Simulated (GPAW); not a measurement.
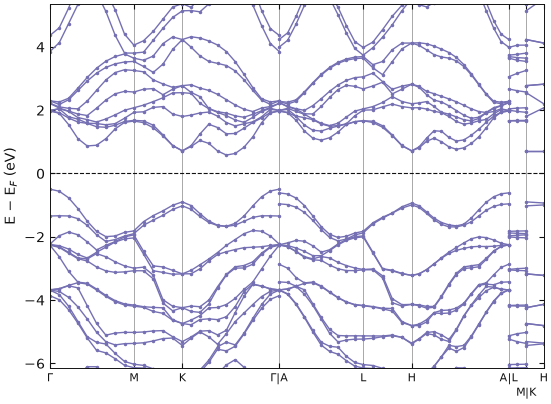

Band structure. Energies are counted from the Fermi level.

The material is WSeS, space group P-3m1, 6 atoms in the cell; a = 3.248 Å, c = 13.459 Å (hexagonal axes).

Computed with GPAW: PBEsol, PAW data sets generated in the run's folder for this functional, no spin polarisation, no spin-orbit coupling, 6×6×2 k mesh, 600 eV cutoff, Fermi-Dirac smearing of 0.05 eV.

**What does the band structure say about the gap?**

A semiconductor. The gap along this path is 1.08 eV and indirect, from the valence-band top at Γ to the conduction-band bottom between K and Γ; the smallest direct gap is 1.61 eV, at K.

**How many bands meet at the valence-band top?**

The top valence level at Γ is a single band, not degenerate (spin aside).

Spin-orbit coupling is left out, which matters for W and Se. LDA, GGA and most meta-GGA functionals understate gaps. The cell comes from a database of computed structures, and whether it is the stable form of this composition wasn't checked.

Time and hardware: the PBEsol band structure behind this (6 atoms in its input) took 3.1 min of wall time on one thread of Arm Neoverse V2. The host was shared, so the time is rough.
